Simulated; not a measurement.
# Be2B: lattice vibrations and screening, part 2 of 3

This session takes Be2B and sets out to relax the cell, tighten the relaxation for response calculations and get the zone-centre modes.

DFT PBEsol, scalar-relativistic, plane waves, PAW.

### Step 4. Full relaxation

The input, input.yaml:

```yaml
crystal:
  lattice:
    - [0.0, 2.2746411426, 2.2746411426]
    - [2.2746411426, 0.0, 2.2746411426]
    - [2.2746411426, 2.2746411426, 0.0]
  atoms:
    - { symbol: Be, position: [0.25, 0.25, 0.25] }
    - { symbol: Be, position: [0.75, 0.75, 0.75] }
    - { symbol: B, position: [0.0, 0.0, 0.0] }
basis:
  ecutwfc: 420
kpoints:
  mp_grid: { grid: [16, 16, 16] }
hamiltonian:
  xc: pbesol
scf:
  occupations: { method: gaussian, width: 0.1 }
output:
  forces: true
  stress: true
  eigenvalues: true
  write_density: true
  write_potential: true
  elf: true
  volumetric_format: npy
relax:
  adjacent_minimum: "off"
  f_tol: 0.005
  max_steps: 80
  cell: { stress_tol: 0.05 }
```

Started as:

```bash
$ dft run input.yaml --threads 1 --pin off --max-ram 2560MiB --backend cpu --events-out ev --progress --plain --runs-dir out
```

The log of the run:

```text
Warning: RAYON_NUM_THREADS=1 ignored (pool sized by the plan → 1); use --threads N
Engine: dft, x86_64-unknown-linux-gnu
Pseudopotentials: kind: paw
Pseudopotential: Be, paw, valence charge 2, recommended cutoff 420 eV (normal), Be.paw
Pseudopotential: B, paw, valence charge 3, recommended cutoff 420 eV (normal), B.paw
Functional definition: PBEsol
  exchange = pbesol_x
  correlation = pbesol_c
Crystal: 3 atoms, lattice volume = 23.538 Å³
Basis set: ecut = 420 eV, 459 PW (Γ), exchange–correlation on 48×48×48 points (8 copies of the dense FFT grid, shifted against one another)
Bands: 8, of which v1, the nominal top of the filled ones, is band 4 counted from 1 (3 counted from 0)
Symmetry: 48 space group operations
Space group: Fm-3m (ITA 225), of the structure as read, at distance tolerance 2.9e-5 Å
k-points: 145 of 4096
Non-local potential: Be, projectors of the file, l = 0: 2, l = 1: 2, l = 2: 1
Non-local potential: B, projectors of the file, l = 0: 2, l = 1: 2, l = 2: 1
PAW form: soft (Blöchl's): semilocal exchange-correlation on the pseudo side does not see the compensation charge
PAW frozen core: Be, regenerated for the run's functional, and the local potential with it (the file was generated under x = pbe(κ = 0.804, μ = 0.2195149727645171), c = pbe(β = 0.06672455060314922))
PAW frozen core: B, regenerated for the run's functional, and the local potential with it (the file was generated under x = pbe(κ = 0.804, μ = 0.2195149727645171), c = pbe(β = 0.06672455060314922))
PAW one-centre angular grid: Be, 110 points (default); XC on 64 Gauss nodes
PAW one-centre angular grid: B, 110 points (default); XC on 64 Gauss nodes
Initial density: superposition of atomic densities (neutral atoms: chi_scale 0, normalization atom), corrected by the library's trained network
Initial wavefunctions: pseudopotential atomic-orbital guess
Functional: x = pbesol(κ = 0.804, μ = 0.12345679012345678), c = pbesol(β = 0.046)
SCF iter   1: F=—  HF=-333.218951 eV  |F-HF|=—  |Δ(HF+E_count)|=         —  Δρ=4.80e-3  dr2=7.70e-3  ethr=1.77e-3  ⟨swp⟩=5.0  Hψ=8836  notcnv=0
preconditioner: auto → none  [metal: Δε(μ)=0.046 eV  Ē_g=12.030 eV  σ=0.100 eV  W_gap=0.25  n_scr=0 (ndim 8)  ℏωp=20.2 eV  f_vac=0.000  D(μ)=0.80/eV (n_scr^D=8)]
SCF iter   2: F=—  HF=-333.216178 eV  |F-HF|=—  |Δ(HF+E_count)|=   2.77e-3  Δρ=7.72e-4  dr2=1.57e-4  ethr=1.10e-4  ⟨swp⟩=1.0  Hψ=2321  notcnv=0
SCF iter   3: F=—  HF=-333.216100 eV  |F-HF|=—  |Δ(HF+E_count)|=   7.86e-5  Δρ=2.86e-4  dr2=1.81e-5  ethr=2.25e-6  ⟨swp⟩=1.5  Hψ=1248  notcnv=0
SCF iter   4: F=—  HF=-333.216089 eV  |F-HF|=—  |Δ(HF+E_count)|=   1.03e-5  Δρ=1.58e-5  dr2=2.38e-8  ethr=2.59e-7  ⟨swp⟩=2.0  Hψ=1586  notcnv=0
iter 5 did not close the SCF: its close was put off for the readings that it lacked (scf_convergence_deferred on its scf_iter line)
SCF iter   5: F=-333.216089 eV  HF=-333.216089 eV  |F-HF|=2.57e-11  |Δ(HF+E_count)|=   8.13e-9  Δρ=9.49e-7  dr2=1.71e-10  ethr=3.40e-10  ⟨swp⟩=1.1  Hψ=1135  notcnv=0
SCF iter   6: F=-333.216089 eV  HF=-333.216089 eV  |F-HF|=1.31e-12  |Δ(HF+E_count)|=  3.98e-11  Δρ=1.69e-7  dr2=2.42e-12  ethr=2.44e-12  ⟨swp⟩=4.6  Hψ=4995  notcnv=0
SCF 1 converged in 6 iterations: F = -333.216089 eV  dr2 = 2.42e-12
relax step   1: F+E_penalty+E_count = -333.21608919 eV  Δ(F+E_penalty+E_count) = +0.000e0 eV  max|allowed force component| = 6.168e-18 eV/Å  Δτ_max = 0.0000 Å  P = +0.386 GPa  Ω = 23.538 Å³  (6 SCF iters, accepted)
Crystal: 3 atoms, lattice volume = 23.569 Å³
Initial density: handed on by an earlier stage of this run
Initial wavefunctions: those handed on with the density
iter 1 solved again at ethr=5.72e-8 eV; its pass at ethr=3.10e-3 eV (dr2=4.00e-6 eV) is discarded
SCF iter   1: F=—  HF=-333.216124 eV  |F-HF|=—  |Δ(HF+E_count)|=         —  Δρ=1.09e-4  dr2=3.98e-6  ethr=5.72e-8  ⟨swp⟩=1.0  Hψ=8843  notcnv=0
preconditioner: auto → none  [metal: Δε(μ)=0.049 eV  Ē_g=12.029 eV  σ=0.100 eV  W_gap=0.27  n_scr=0 (ndim 8)  ℏωp=20.2 eV  f_vac=0.000  D(μ)=0.80/eV (n_scr^D=8)]
SCF iter   2: F=-333.216126 eV  HF=-333.216126 eV  |F-HF|=6.08e-8  |Δ(HF+E_count)|=   1.96e-6  Δρ=3.20e-5  dr2=2.55e-7  ethr=4.29e-9  ⟨swp⟩=5.5  Hψ=5444  notcnv=0
SCF 2 converged in 2 iterations: F = -333.216126 eV  dr2 = 2.55e-7
relax step   2: F+E_penalty+E_count = -333.21612576 eV  Δ(F+E_penalty+E_count) = -3.657e-5 eV  max|allowed force component| = 1.002e-16 eV/Å  Δτ_max = 0.0000 Å  P = +0.187 GPa  Ω = 23.569 Å³  energy of the carried Pulay correction = -1.939e-5 eV  (2 SCF iters, dr2 threshold 3.00e-7 eV, accepted)
Crystal: 3 atoms, lattice volume = 23.599 Å³
iter 1 solved again at ethr=7.31e-8 eV; its pass at ethr=3.10e-3 eV (dr2=5.12e-6 eV) is discarded
SCF iter   1: F=—  HF=-333.216123 eV  |F-HF|=—  |Δ(HF+E_count)|=         —  Δρ=1.26e-4  dr2=5.09e-6  ethr=7.31e-8  ⟨swp⟩=1.0  Hψ=8841  notcnv=0
preconditioner: auto → none  [metal: Δε(μ)=0.050 eV  Ē_g=12.019 eV  σ=0.100 eV  W_gap=0.27  n_scr=0 (ndim 8)  ℏωp=20.2 eV  f_vac=0.000  D(μ)=0.80/eV (n_scr^D=8)]
SCF iter   2: F=—  HF=-333.216125 eV  |F-HF|=—  |Δ(HF+E_count)|=   2.06e-6  Δρ=4.51e-5  dr2=5.00e-7  ethr=7.28e-8  ⟨swp⟩=2.0  Hψ=1582  notcnv=0
SCF iter   3: F=-333.216125 eV  HF=-333.216125 eV  |F-HF|=5.53e-9  |Δ(HF+E_count)|=   9.10e-8  Δρ=1.15e-5  dr2=3.20e-8  ethr=1.25e-9  ⟨swp⟩=6.7  Hψ=4375  notcnv=0
SCF 3 converged in 3 iterations: F = -333.216125 eV  dr2 = 3.20e-8
relax step   3: F+E_penalty+E_count = -333.21612462 eV  Δ(F+E_penalty+E_count) = +1.141e-6 eV  max|allowed force component| = 8.712e-17 eV/Å  Δτ_max = 0.0000 Å  P = -0.001 GPa  Ω = 23.599 Å³  energy of the carried Pulay correction = -3.770e-5 eV  (3 SCF iters, dr2 threshold 8.78e-8 eV, accepted)
Initial wavefunctions: pseudopotential atomic-orbital guess (no wavefunctions were taken with the density)
iter 1 solved again at ethr=4.75e-9 eV; its pass at ethr=3.10e-3 eV (dr2=3.33e-7 eV) is discarded
SCF iter   1: F=—  HF=-333.216176 eV  |F-HF|=—  |Δ(HF+E_count)|=         —  Δρ=1.40e-5  dr2=3.40e-8  ethr=4.75e-9  ⟨swp⟩=3.2  Hψ=12305  notcnv=0
SCF iter   2: F=—  HF=-333.216179 eV  |F-HF|=—  |Δ(HF+E_count)|=   3.48e-6  Δρ=6.53e-6  dr2=6.55e-9  ethr=4.86e-10  ⟨swp⟩=1.1  Hψ=1176  notcnv=0
SCF iter   3: F=—  HF=-333.216179 eV  |F-HF|=—  |Δ(HF+E_count)|=  5.84e-10  Δρ=4.90e-7  dr2=3.87e-11  ethr=9.35e-11  ⟨swp⟩=1.0  Hψ=1160  notcnv=0
SCF iter   4: F=-333.216179 eV  HF=-333.216179 eV  |F-HF|=2.27e-13  |Δ(HF+E_count)|=  6.31e-12  Δρ=8.00e-8  dr2=8.45e-13  ethr=1.00e-12  ⟨swp⟩=5.0  Hψ=3671  notcnv=0
SCF 4 converged in 4 iterations: F = -333.216179 eV  dr2 = 8.45e-13
relax step   4: F+E_penalty+E_count = -333.21617940 eV  Δ(F+E_penalty+E_count) = -5.478e-5 eV  max|allowed force component| = 8.789e-17 eV/Å  Δτ_max = 0.0000 Å  P = +0.001 GPa  Ω = 23.599 Å³  stress off target by 1.43e-3 GPa  SCF on the basis re-selected at this cell (its energy is not comparable with the rows above)  (4 SCF iters)
basis re-selected at this cell: Δ(F+E_penalty+E_count) = -5.478e-5 eV, ΔP = +0.002 GPa vs the last step (what re-selecting the basis moved, of the pressure what is left beyond the Pulay correction that the steps carried, after the strain that the cell walked since its last selection, with what the two solves' SCF thresholds leave and, on support functions, any second-order correction that the steps lacked; it is no measure of the basis error at this ecutwfc). This SCF's stress stands 1.43e-3 GPa from its target on what of the cell is left free (relax.cell.stress_tol is 5.00e-2 GPa) and its largest allowed force component is 8.79e-17 eV/Å (relax.f_tol is 5.00e-3 eV/Å): within both
SCF converged after 4 iterations
Free energy (F): -333.216179 eV
Harris-Foulkes:  -333.216179 eV  (|F-HF|=2.27e-13)
Internal energy: -333.212166 eV  (E = F + TS)
E sigma→0 (E₀):  -333.214173 eV
Entropy (-TS):   -0.004013 eV (-1.338 meV/atom)
Fermi energy:    6.935001 eV
--- Per-component energies (eV) ---
  E_band       = 17.722233
  E_kinetic    = 90.055968
  E_local      = -23.195108  (includes V_loc(G=0)·N_el)
  E_nonlocal   = 21.130601
  E_hartree    = 7.440875
  E_xc         = -71.178007
  E_vxc        = -79.628669  (∫ρ·V_xc dr)
  E_paw        = -190.033320  (= ΣΔE_a)
  E_vpaw       = -5.522305  (= ΣTr[D̂ρ^β])
  E_aug_tail   = -0.000003  (compensation charges beyond the density's cutoff)
  E_ewald      = -167.466946
  E_core_change = 0.033774  (= ΣΔE_core)
  E_smearing   = -0.004013  (= −TS)
  E_closure    = 0.000000  (closes the sum)
  Σ components = -333.216179   (vs F -333.216179, Δ=0.00e0)
--- Forces (eV/Å), atoms counted from 1 ---
  atom   1  Be     0.00000000     0.00000000     0.00000000
  atom   2  Be    -0.00000000    -0.00000000    -0.00000000
  atom   3  B      0.00000000     0.00000000    -0.00000000
  max |Σ_I F_I| component: 5.26e-31 eV/Å
--- Stress (GPa, compression-positive) ---
        0.001434       0.000000       0.000000
        0.000000       0.001434       0.000000
        0.000000       0.000000       0.001434
  P = ⅓ Tr σ = 0.0014 GPa (0.014 kbar)
--- Band table (eV; the first three rows and the last of 145) ---
  k-point 0: bands = ["-4.4612", "9.7641", "9.7641", "9.7641", "11.4541", "11.4541", "11.4541", "17.8915"]
  k-point 1: bands = ["-4.3993", "8.8995", "9.5110", "9.5110", "11.7569", "11.7569", "12.1905", "17.8264"]
  k-point 2: bands = ["-4.2135", "7.4803", "9.0358", "9.0358", "12.3363", "12.3363", "13.2320", "17.7237"]
  k-point 144: bands = ["0.3791", "2.7555", "3.0319", "3.0319", "14.5167", "16.1935", "16.1935", "17.0146"]
--- Relaxed structure (3 steps of the walk, 3 accepted, 1 SCFs on fresh bases) ---
  F+E_penalty+E_count = -333.21617940 eV   max|allowed force component| = 8.789e-17 eV/Å   (the final SCF, on the basis selected at the relaxed cell)
  cell:  # Å, volume = 23.5989 Å³
    - [1.711726542300862e-35, 2.2766029752538217, 2.2766029752538217]
    - [2.2766029752538217, 2.1297062793743284e-34, 2.2766029752538217]
    - [2.2766029752538217, 2.2766029752538217, 1.429888776731325e-33]
  atoms:
    - { symbol: Be, position: [0.25, 0.25, 0.25] }
    - { symbol: Be, position: [0.7500000000000001, 0.7500000000000001, 0.7500000000000001] }
    - { symbol: B, position: [3.0685386382476556e-36, 6.302447622269134e-36, -7.698908319914774e-36] }
```

Run time: 4.1 s. Hardware: 1 thread of Intel Xeon 6975P-C (Granite Rapids), shared host; peak memory 0.39 GiB.

The steps of the relaxation:

| step | E - E(step 1) (eV/cell) | largest force component (eV/Å) | pressure (GPa) | volume (Å³) |
| --- | --- | --- | --- | --- |
| 1 | 0.0000 | 0.0000 | 0.39 | 23.54 |
| 2 | 0.0000 | 0.0000 | 0.19 | 23.57 |
| 3 | 0.0000 | 0.0000 | 0.00 | 23.60 |
| 4 | -0.0001 | 0.0000 | 0.00 | 23.60 |

Step 1 is the start. Step 4 repeats the geometry before it on a plane-wave basis chosen anew for that cell, so its energy need not be comparable with the rows above.

Lengths and angles in the start's conventional setting:

|  | before | after | change |
| --- | --- | --- | --- |
| a (Å) | 4.549 | 4.553 | +0.1 % |
| b (Å) | 4.549 | 4.553 | +0.1 % |
| c (Å) | 4.549 | 4.553 | +0.1 % |
| volume (Å³/atom) | 7.85 | 7.87 | +0.3 % |
| shortest distance (Å) | 1.970 | 1.972 | +0.1 % |
| space group (0.01 Å) | Fm-3m | Fm-3m | same |

Forces and stress were held to the start's 48 operations: a distortion of lower symmetry was not tested.

The maps below are laid out on this run's own conventional cell (a, b, c = 4.553, 4.553, 4.553 Å).

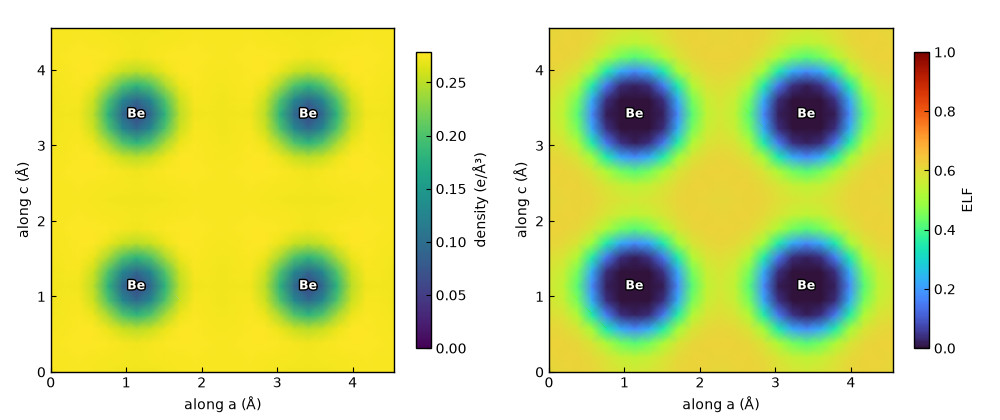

Density (left) and ELF (right) in a lattice plane of the grid's cell (edges 4.55 and 4.55 Å, at 0.250 of the third edge), which holds Be. Only atoms in the plane are labelled. Both are smooth fields of the valence electrons: close to the nuclei they are not physical.

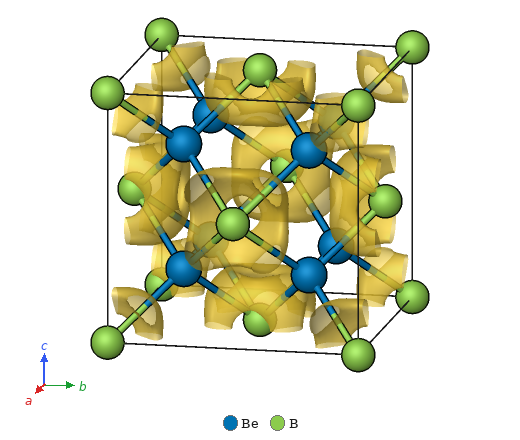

Surface of ELF = 0.74, drawn in one cell.

Outside the cores ELF peaks at 0.80 on the Be–B line, 1.0 Å from Be.

(Part 2 of 3 ends here.)
